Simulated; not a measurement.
BaTiO$_{3}$: molecular dynamics (part 3 of 4)

Continued. System: BaTiO$_{3}$ (Amm2, 20 atoms in the cell). Method: DFT, r2SCAN, plane waves, PAW; cutoff 500 eV, 4×2×2 k-mesh, Fermi–Dirac smearing of 0.146 eV. The structure derives from an entry of the Crystallography Open Database. The run did not end well. The geometry comes from this level: r2SCAN. It belongs to a series of runs on one base structure; here: npt_langevin at 1700 K. The run did not end well; see the last part.

Geometry of the input (Å; fractional positions):
```
3.9634  0.0000  0.0000
0.0000  5.7155  5.7484
0.0000  -5.7155  5.7484
Ba 0.0000  0.0042  0.0042
Ti 0.5000  0.2620  0.2620
O  0.0000  0.2452  0.2452
O  0.5000  0.2470  0.4901
O  0.5000  0.4901  0.2470
Ba 0.0000  0.0042  0.5042
Ti 0.5000  0.2620  0.7620
O  0.0000  0.2452  0.7452
O  0.5000  0.2470  0.9901
O  0.5000  0.4901  0.7470
Ba 0.0000  0.5042  0.0042
Ti 0.5000  0.7620  0.2620
O  0.0000  0.7452  0.2452
O  0.5000  0.7470  0.4901
O  0.5000  0.9901  0.2470
Ba 0.0000  0.5042  0.5042
Ti 0.5000  0.7620  0.7620
O  0.0000  0.7452  0.7452
O  0.5000  0.7470  0.9901
O  0.5000  0.9901  0.7470
```

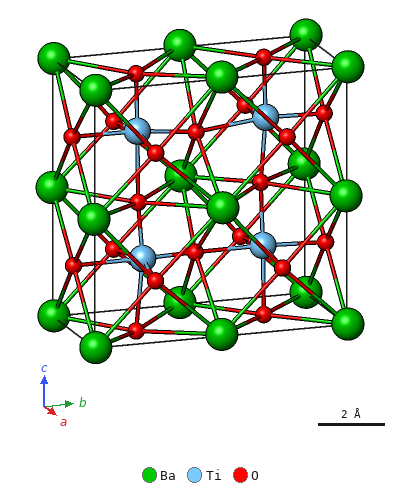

The geometry at step 10 of the log (ball-and-stick view of the cell of the calculation, seen slightly off an axis).

Trajectory as extended XYZ, continued:
```
20
Lattice="3.9636 0.0000 0.0000 0.0000 5.7158 5.7488 0.0000 -5.7158 5.7488" Properties=species:S:1:pos:R:3:forces:R:3 step=3 time_fs=3.0 energy=-40735.13748 temperature=1554.9 pressure_GPa=1.61
Ba   -0.0024    0.0087    0.0445   -0.0528  -0.1511   0.2130
Ti    1.9886    0.0237    3.0333   -0.0158  -1.1545  -1.1799
O     0.0051   -0.0026    2.8048   -0.1588   0.2912   0.1055
O     1.9770   -1.3470    4.2295    0.0057  -0.5964   0.3485
O     1.9528    1.3399    4.2444    0.1586   1.4064   0.9152
Ba    0.0051   -2.8664    2.9090   -0.0781   0.2800   0.0692
Ti    1.9630   -2.8565    5.8632    0.0820   0.1644   0.2451
O    -0.0163   -2.8402    5.6689    0.1007  -0.0158   0.0047
O     1.9569   -4.2179    7.1038    0.1243  -0.0127   0.0838
O     1.9772   -1.4473    7.0880   -0.0489  -0.1079   0.2246
Ba    0.0005    2.8518    2.9282   -0.0512   0.1408  -0.2390
Ti    1.9831    2.8225    5.8739    0.1048   1.0029   0.9954
O    -0.0215    2.8765    5.6954    0.1639  -0.4352  -0.0073
O     1.9666    1.4141    7.1483    0.0577   0.5950  -0.5538
O     1.9955    4.2388    7.1597   -0.1496  -0.8001  -0.9388
Ba    0.0170    0.0071    5.7978   -0.1760  -0.3515   0.0963
Ti    1.9505    0.0011    8.7661    0.1305  -0.0382   0.1371
O    -0.0123    0.0301    8.6111    0.2641  -0.2940  -0.1388
O     2.0213   -1.4153   10.0111   -0.3749  -0.0178  -0.2255
O     1.9820    1.3733   10.0157   -0.0864   0.0944  -0.1553
20
Lattice="3.9638 0.0000 0.0000 0.0000 5.7161 5.7490 0.0000 -5.7161 5.7490" Properties=species:S:1:pos:R:3:forces:R:3 step=4 time_fs=4.0 energy=-40735.00665 temperature=1478.8 pressure_GPa=1.61
Ba   -0.0035    0.0110    0.0431   -0.0705  -0.1923   0.2732
Ti    1.9914    0.0298    3.0396   -0.0129  -1.5155  -1.5768
O     0.0067   -0.0031    2.7991   -0.2071   0.3734   0.1532
O     1.9750   -1.3349    4.2291    0.0135  -0.7559   0.4200
O     1.9439    1.3255    4.2485    0.1951   1.8463   1.2041
Ba    0.0066   -2.8691    2.9037   -0.1043   0.3645   0.1033
Ti    1.9562   -2.8572    5.8558    0.1022   0.2648   0.3059
O    -0.0200   -2.8334    5.6601    0.1236  -0.0363   0.0133
O     1.9502   -4.2094    7.0995    0.1576  -0.0369   0.1469
O     1.9746   -1.4397    7.0799   -0.0526  -0.1634   0.2978
Ba   -0.0003    2.8506    2.9310   -0.0606   0.1911  -0.3219
Ti    1.9836    2.8115    5.8709    0.1513   1.2895   1.1887
O    -0.0304    2.8827    5.6950    0.2274  -0.5741   0.0130
O     1.9606    1.3981    7.1609    0.0858   0.7625  -0.6942
O     1.9998    4.2354    7.1736   -0.2024  -0.9811  -1.1515
Ba    0.0231    0.0104    5.7975   -0.2449  -0.4812   0.1368
Ti    1.9391    0.0034    8.7691    0.1683  -0.0864   0.1316
O    -0.0158    0.0392    8.6264    0.3452  -0.3737  -0.1792
O     2.0345   -1.4226   10.0195   -0.5081  -0.0322  -0.2791
O     1.9815    1.3688   10.0248   -0.1067   0.1367  -0.1853
20
Lattice="3.9643 0.0000 0.0000 0.0000 5.7168 5.7498 0.0000 -5.7168 5.7498" Properties=species:S:1:pos:R:3:forces:R:3 step=5 time_fs=5.0 energy=-40734.85510 temperature=1358.9 pressure_GPa=1.58
Ba   -0.0045    0.0136    0.0420   -0.0872  -0.2334   0.3242
Ti    1.9943    0.0357    3.0461   -0.0095  -1.8454  -1.9672
O     0.0098   -0.0030    2.7938   -0.2610   0.4481   0.2010
O     1.9724   -1.3234    4.2285    0.0310  -0.9166   0.4895
O     1.9368    1.3112    4.2553    0.2235   2.2639   1.4622
Ba    0.0085   -2.8724    2.8985   -0.1310   0.4481   0.1395
Ti    1.9497   -2.8577    5.8490    0.1191   0.3377   0.3525
O    -0.0227   -2.8271    5.6522    0.1408  -0.0506   0.0177
O     1.9445   -4.2027    7.0946    0.1900  -0.0551   0.2233
O     1.9727   -1.4338    7.0719   -0.0541  -0.1981   0.3810
Ba   -0.0007    2.8498    2.9335   -0.0687   0.2370  -0.3935
Ti    1.9840    2.8014    5.8689    0.2012   1.5647   1.3313
O    -0.0394    2.8899    5.6941    0.2939  -0.7165   0.0390
O     1.9548    1.3834    7.1735    0.1181   0.9019  -0.8080
O     2.0046    4.2314    7.1855   -0.2536  -1.1260  -1.3136
Ba    0.0291    0.0139    5.7978   -0.3133  -0.6052   0.1730
Ti    1.9285    0.0060    8.7723    0.2006  -0.1258   0.1522
O    -0.0180    0.0483    8.6423    0.4113  -0.4523  -0.2260
O     2.0469   -1.4292   10.0285   -0.6329  -0.0465  -0.3440
O     1.9808    1.3645   10.0352   -0.1182   0.1699  -0.2343
20
Lattice="3.9652 0.0000 0.0000 0.0000 5.7180 5.7510 0.0000 -5.7180 5.7510" Properties=species:S:1:pos:R:3:forces:R:3 step=6 time_fs=6.0 energy=-40734.68303 temperature=1396.2 pressure_GPa=1.70
Ba   -0.0055    0.0160    0.0413   -0.1005  -0.2708   0.3702
Ti    1.9975    0.0412    3.0536   -0.0042  -2.1408  -2.3725
O     0.0137   -0.0034    2.7878   -0.3119   0.5205   0.2643
O     1.9693   -1.3120    4.2288    0.0584  -1.0869   0.5560
O     1.9317    1.2975    4.2643    0.2423   2.6579   1.6951
Ba    0.0107   -2.8762    2.8930   -0.1568   0.5281   0.1807
Ti    1.9434   -2.8581    5.8428    0.1308   0.3802   0.4037
O    -0.0233   -2.8230    5.6473    0.1484  -0.0510   0.0013
O     1.9412   -4.1969    7.0898    0.2134  -0.0662   0.3087
O     1.9707   -1.4280    7.0628   -0.0459  -0.2248   0.4816
Ba   -0.0008    2.8493    2.9360   -0.0755   0.2779  -0.4560
Ti    1.9847    2.7921    5.8681    0.2511   1.8414   1.4310
O    -0.0476    2.8971    5.6936    0.3586  -0.8610   0.0721
O     1.9485    1.3692    7.1865    0.1595   1.0254  -0.8973
O     2.0093    4.2280    7.1966   -0.2991  -1.2588  -1.4379
Ba    0.0355    0.0173    5.7985   -0.3857  -0.7233   0.2091
Ti    1.9186    0.0086    8.7756    0.2308  -0.1608   0.2004
O    -0.0194    0.0561    8.6583    0.4661  -0.5258  -0.2738
O     2.0591   -1.4352   10.0404   -0.7529  -0.0611  -0.4348
O     1.9808    1.3600   10.0465   -0.1269   0.1999  -0.3021
20
Lattice="3.9666 0.0000 0.0000 0.0000 5.7201 5.7531 0.0000 -5.7201 5.7531" Properties=species:S:1:pos:R:3:forces:R:3 step=8 time_fs=8.0 energy=-40734.30460 temperature=1320.5 pressure_GPa=1.86
Ba   -0.0071    0.0192    0.0389   -0.1269  -0.3237   0.4809
Ti    2.0059    0.0506    3.0678    0.0038  -2.6519  -3.0479
O     0.0200   -0.0030    2.7762   -0.4045   0.6548   0.4010
O     1.9615   -1.2933    4.2319    0.1154  -1.3290   0.5982
O     1.9248    1.2738    4.2876    0.2581   3.3032   2.0282
Ba    0.0152   -2.8828    2.8798   -0.2105   0.6762   0.2879
Ti    1.9303   -2.8602    5.8315    0.1505   0.5070   0.4564
O    -0.0244   -2.8153    5.6371    0.1556  -0.0700  -0.0330
O     1.9339   -4.1845    7.0812    0.2606  -0.1397   0.5180
O     1.9661   -1.4177    7.0408   -0.0177  -0.2526   0.7199
Ba   -0.0030    2.8495    2.9413   -0.0728   0.3408  -0.5821
Ti    1.9833    2.7733    5.8666    0.3576   2.3209   1.5641
O    -0.0641    2.9064    5.6929    0.4984  -1.0997   0.1460
O     1.9343    1.3453    7.2132    0.2627   1.2322  -1.0461
O     2.0166    4.2226    7.2191   -0.3754  -1.4631  -1.6320
Ba    0.0480    0.0249    5.7977   -0.5348  -0.9743   0.2963
Ti    1.9004    0.0135    8.7842    0.2839  -0.1997   0.2474
O    -0.0178    0.0691    8.6869    0.5198  -0.6645  -0.3414
O     2.0835   -1.4460   10.0661   -0.9914  -0.0984  -0.6123
O     1.9809    1.3506   10.0689   -0.1321   0.2315  -0.4497
20
Lattice="3.9674 0.0000 0.0000 0.0000 5.7212 5.7542 0.0000 -5.7212 5.7542" Properties=species:S:1:pos:R:3:forces:R:3 step=9 time_fs=9.0 energy=-40734.12541 temperature=1122.9 pressure_GPa=1.73
Ba   -0.0079    0.0209    0.0375   -0.1391  -0.3496   0.5358
Ti    2.0101    0.0543    3.0734    0.0019  -2.8374  -3.2311
O     0.0233   -0.0010    2.7714   -0.4501   0.6948   0.4666
O     1.9579   -1.2866    4.2368    0.1399  -1.3757   0.5388
O     1.9218    1.2648    4.3004    0.2695   3.4989   2.0915
Ba    0.0174   -2.8862    2.8727   -0.2362   0.7442   0.3498
Ti    1.9235   -2.8621    5.8262    0.1635   0.5856   0.4877
O    -0.0264   -2.8118    5.6325    0.1689  -0.0966  -0.0478
O     1.9300   -4.1804    7.0790    0.2833  -0.1665   0.6007
O     1.9634   -1.4135    7.0294   -0.0043  -0.2691   0.8387
Ba   -0.0043    2.8493    2.9436   -0.0688   0.3664  -0.6343
Ti    1.9828    2.7653    5.8665    0.4105   2.5016   1.5720
O    -0.0722    2.9079    5.6918    0.5678  -1.1835   0.1974
O     1.9265    1.3360    7.2257    0.3207   1.3074  -1.0912
O     2.0203    4.2205    7.2296   -0.4108  -1.5257  -1.6885
Ba    0.0540    0.0282    5.7973   -0.6107  -1.0903   0.3341
Ti    1.8923    0.0159    8.7891    0.3130  -0.2261   0.2558
O    -0.0167    0.0745    8.7018    0.5322  -0.7231  -0.3788
O     2.0961   -1.4521   10.0778   -1.1137  -0.1036  -0.6851
O     1.9811    1.3454   10.0798   -0.1376   0.2484  -0.5122
20
Lattice="3.9685 0.0000 0.0000 0.0000 5.7228 5.7557 0.0000 -5.7228 5.7557" Properties=species:S:1:pos:R:3:forces:R:3 step=10 time_fs=10.0 energy=-40733.96056 temperature=1026.6 pressure_GPa=1.65
Ba   -0.0090    0.0224    0.0357   -0.1490  -0.3762   0.5925
Ti    2.0150    0.0565    3.0791   -0.0056  -2.9597  -3.3768
O     0.0269    0.0020    2.7661   -0.4850   0.7108   0.5449
O     1.9558   -1.2821    4.2427    0.1574  -1.4032   0.4640
O     1.9219    1.2576    4.3129    0.2692   3.6268   2.1160
Ba    0.0195   -2.8895    2.8655   -0.2597   0.8086   0.4104
Ti    1.9173   -2.8644    5.8215    0.1746   0.6435   0.5622
O    -0.0279   -2.8102    5.6307    0.1815  -0.1199  -0.0822
O     1.9274   -4.1776    7.0794    0.3018  -0.1766   0.6443
O     1.9610   -1.4111    7.0194    0.0074  -0.2752   0.9369
Ba   -0.0056    2.8491    2.9455   -0.0627   0.3880  -0.6809
Ti    1.9830    2.7575    5.8670    0.4628   2.6676   1.5414
O    -0.0798    2.9085    5.6911    0.6363  -1.2540   0.2517
O     1.9203    1.3276    7.2351    0.3674   1.3665  -1.0974
O     2.0245    4.2193    7.2390   -0.4433  -1.5794  -1.7150
Ba    0.0597    0.0316    5.7982   -0.6808  -1.2029   0.3604
Ti    1.8844    0.0190    8.7943    0.3503  -0.2912   0.2728
O    -0.0169    0.0788    8.7168    0.5528  -0.7587  -0.4270
O     2.1082   -1.4578   10.0884   -1.2325  -0.1009  -0.7493
O     1.9810    1.3391   10.0907   -0.1427   0.2858  -0.5690
20
Lattice="3.9697 0.0000 0.0000 0.0000 5.7246 5.7576 0.0000 -5.7246 5.7576" Properties=species:S:1:pos:R:3:forces:R:3 step=11 time_fs=11.0 energy=-40733.81333 temperature=905.9 pressure_GPa=1.51
Ba   -0.0103    0.0241    0.0338   -0.1584  -0.4064   0.6402
Ti    2.0202    0.0583    3.0843   -0.0151  -3.0202  -3.4653
O     0.0288    0.0059    2.7610   -0.5003   0.7113   0.6251
O     1.9552   -1.2787    4.2488    0.1667  -1.4169   0.3758
O     1.9242    1.2514    4.3264    0.2593   3.6832   2.0813
Ba    0.0219   -2.8925    2.8590   -0.2842   0.8649   0.4636
Ti    1.9119   -2.8664    5.8170    0.1807   0.6773   0.6563
O    -0.0281   -2.8094    5.6296    0.1837  -0.1407  -0.1212
O     1.9253   -4.1753    7.0816    0.3189  -0.1763   0.6632
O     1.9586   -1.4101    7.0104    0.0218  -0.2732   1.0191
Ba   -0.0072    2.8489    2.9469   -0.0557   0.4088  -0.7149
Ti    1.9830    2.7498    5.8685    0.5150   2.8257   1.4756
O    -0.0866    2.9085    5.6900    0.7017  -1.3166   0.3119
O     1.9154    1.3196    7.2424    0.4026   1.4156  -1.0801
O     2.0283    4.2180    7.2462   -0.4734  -1.6167  -1.7062
Ba    0.0654    0.0352    5.7995   -0.7502  -1.3098   0.3792
Ti    1.8764    0.0221    8.7988    0.3929  -0.3743   0.3109
O    -0.0184    0.0824    8.7316    0.5786  -0.7822  -0.4840
O     2.1186   -1.4636   10.0978   -1.3386  -0.0889  -0.8110
O     1.9805    1.3321   10.1012   -0.1459   0.3351  -0.6194
20
Lattice="3.9722 0.0000 0.0000 0.0000 5.7282 5.7612 0.0000 -5.7282 5.7612" Properties=species:S:1:pos:R:3:forces:R:3 step=13 time_fs=13.0 energy=-40733.57755 temperature=827.3 pressure_GPa=1.32
Ba   -0.0113    0.0286    0.0297   -0.1883  -0.4767   0.7193
Ti    2.0323    0.0601    3.0908   -0.0595  -2.9413  -3.3540
O     0.0329    0.0169    2.7519   -0.5489   0.6707   0.7657
O     1.9507   -1.2734    4.2609    0.2112  -1.3907   0.1407
O     1.9318    1.2452    4.3555    0.2377   3.5461   1.7793
Ba    0.0268   -2.8989    2.8473   -0.3338   0.9578   0.5519
Ti    1.9013   -2.8700    5.8108    0.1836   0.7179   0.8119
O    -0.0257   -2.8082    5.6251    0.1440  -0.1944  -0.1643
O     1.9200   -4.1738    7.0903    0.3706  -0.1293   0.6441
O     1.9491   -1.4062    6.9901    0.0914  -0.3128   1.1805
Ba   -0.0108    2.8479    2.9491   -0.0356   0.4388  -0.7390
Ti    1.9808    2.7365    5.8728    0.6232   3.0124   1.3025
O    -0.1000    2.9043    5.6895    0.8370  -1.3750   0.4213
O     1.9051    1.3054    7.2537    0.4763   1.5060  -1.0087
O     2.0346    4.2141    7.2565   -0.5219  -1.6196  -1.6276
Ba    0.0761    0.0404    5.8027   -0.8907  -1.4614   0.3819
Ti    1.8614    0.0275    8.8076    0.4858  -0.5189   0.3816
O    -0.0197    0.0909    8.7611    0.5963  -0.8275  -0.6095
O     2.1399   -1.4739   10.1097   -1.5413  -0.0542  -0.8944
O     1.9788    1.3178   10.1210   -0.1372   0.4519  -0.6833
20
Lattice="3.9736 0.0000 0.0000 0.0000 5.7302 5.7632 0.0000 -5.7302 5.7632" Properties=species:S:1:pos:R:3:forces:R:3 step=14 time_fs=14.0 energy=-40733.48324 temperature=820.6 pressure_GPa=1.24
Ba   -0.0120    0.0304    0.0269   -0.2034  -0.5107   0.7652
Ti    2.0398    0.0597    3.0932   -0.0880  -2.8527  -3.2350
O     0.0344    0.0232    2.7488   -0.5819   0.6337   0.8265
O     1.9477   -1.2733    4.2661    0.2368  -1.3481   0.0145
O     1.9359    1.2447    4.3691    0.2280   3.4045   1.5788
Ba    0.0291   -2.9025    2.8418   -0.3581   0.9986   0.5901
Ti    1.8963   -2.8716    5.8090    0.1871   0.7175   0.8868
O    -0.0253   -2.8084    5.6243    0.1271  -0.2267  -0.1873
O     1.9166   -4.1742    7.0973    0.3982  -0.0889   0.6040
O     1.9455   -1.4043    6.9786    0.1184  -0.3352   1.2638
Ba   -0.0122    2.8469    2.9508   -0.0292   0.4468  -0.7398
Ti    1.9802    2.7302    5.8758    0.6674   3.0690   1.2170
O    -0.1061    2.8997    5.6923    0.8906  -1.3748   0.4521
O     1.8990    1.3002    7.2569    0.5163   1.5274  -0.9468
O     2.0366    4.2125    7.2599   -0.5367  -1.5997  -1.5634
Ba    0.0809    0.0427    5.8045   -0.9565  -1.5209   0.3693
Ti    1.8536    0.0291    8.8121    0.5424  -0.5829   0.4158
O    -0.0211    0.0944    8.7750    0.6006  -0.8478  -0.6793
O     2.1494   -1.4773   10.1156   -1.6282  -0.0437  -0.9418
O     1.9771    1.3087   10.1296   -0.1311   0.5344  -0.6904
20
Lattice="3.9752 0.0000 0.0000 0.0000 5.7325 5.7655 0.0000 -5.7325 5.7655" Properties=species:S:1:pos:R:3:forces:R:3 step=15 time_fs=15.0 energy=-40733.40910 temperature=846.5 pressure_GPa=1.18
Ba   -0.0127    0.0318    0.0235   -0.2208  -0.5541   0.8148
Ti    2.0480    0.0585    3.0948   -0.1211  -2.7163  -3.0482
O     0.0354    0.0300    2.7481   -0.6126   0.5904   0.8679
O     1.9446   -1.2741    4.2700    0.2607  -1.2929  -0.1094
O     1.9413    1.2468    4.3836    0.2167   3.1845   1.3091
Ba    0.0312   -2.9067    2.8366   -0.3810   1.0376   0.6157
Ti    1.8909   -2.8739    5.8081    0.1962   0.7356   0.9642
O    -0.0264   -2.8076    5.6247    0.1213  -0.2752  -0.2201
O     1.9134   -4.1762    7.1033    0.4199  -0.0535   0.5691
O     1.9427   -1.4041    6.9682    0.1371  -0.3604   1.3299
Ba   -0.0139    2.8457    2.9528   -0.0239   0.4573  -0.7297
Ti    1.9794    2.7238    5.8792    0.7065   3.1064   1.1233
O    -0.1109    2.8936    5.6961    0.9395  -1.3557   0.4753
O     1.8934    1.2962    7.2586    0.5519   1.5278  -0.8600
O     2.0398    4.2105    7.2618   -0.5551  -1.5530  -1.4684
Ba    0.0855    0.0449    5.8064   -1.0182  -1.5728   0.3536
Ti    1.8458    0.0304    8.8176    0.6052  -0.6715   0.4215
O    -0.0229    0.0970    8.7880    0.5989  -0.8625  -0.7474
O     2.1575   -1.4801   10.1226   -1.6988  -0.0323  -0.9975
O     1.9749    1.2971   10.1372   -0.1222   0.6604  -0.6637
20
Lattice="3.9791 0.0000 0.0000 0.0000 5.7381 5.7711 0.0000 -5.7381 5.7711" Properties=species:S:1:pos:R:3:forces:R:3 step=17 time_fs=17.0 energy=-40733.32520 temperature=890.7 pressure_GPa=0.86
Ba   -0.0145    0.0342    0.0163   -0.2614  -0.6583   0.8862
Ti    2.0630    0.0544    3.0964   -0.1914  -2.3753  -2.4627
O     0.0370    0.0438    2.7480   -0.6547   0.5014   0.9463
O     1.9409   -1.2828    4.2751    0.2958  -1.0277  -0.3856
O     1.9567    1.2609    4.4180    0.1822   2.4595   0.5471
Ba    0.0353   -2.9151    2.8271   -0.4289   1.0943   0.6555
Ti    1.8788   -2.8799    5.8109    0.2246   0.7995   1.0336
O    -0.0324   -2.8040    5.6241    0.1503  -0.3841  -0.2385
O     1.9086   -4.1812    7.1150    0.4420  -0.0134   0.5332
O     1.9354   -1.4039    6.9547    0.1754  -0.4239   1.4150
Ba   -0.0172    2.8425    2.9575   -0.0231   0.5011  -0.6487
Ti    1.9772    2.7143    5.8892    0.7696   3.1612   0.8824
O    -0.1157    2.8831    5.7078    1.0349  -1.2980   0.5110
O     1.8840    1.2952    7.2608    0.6127   1.4252  -0.6071
O     2.0487    4.2063    7.2625   -0.5958  -1.3655  -1.1904
Ba    0.0960    0.0484    5.8114   -1.1425  -1.6216   0.3080
Ti    1.8293    0.0320    8.8286    0.7591  -0.8512   0.4412
O    -0.0233    0.0996    8.8150    0.5402  -0.8731  -0.8887
O     2.1709   -1.4872   10.1412   -1.7964   0.0386  -1.1475
O     1.9695    1.2745   10.1527   -0.0925   0.9112  -0.5903
```

Run time: the r2SCAN dynamics run behind this (20 atoms in its input) was stopped at its time limit after 7.6 min of wall time on 4 threads of Arm Neoverse V1, with a peak memory of 1.7 GiB. Launch command: `dft run input.yaml --threads 4 --pin off --max-ram 5529MiB --backend cpu --events-out ev --progress --plain --runs-dir out`. The host was shared, so the time is rough. The program was a development build.
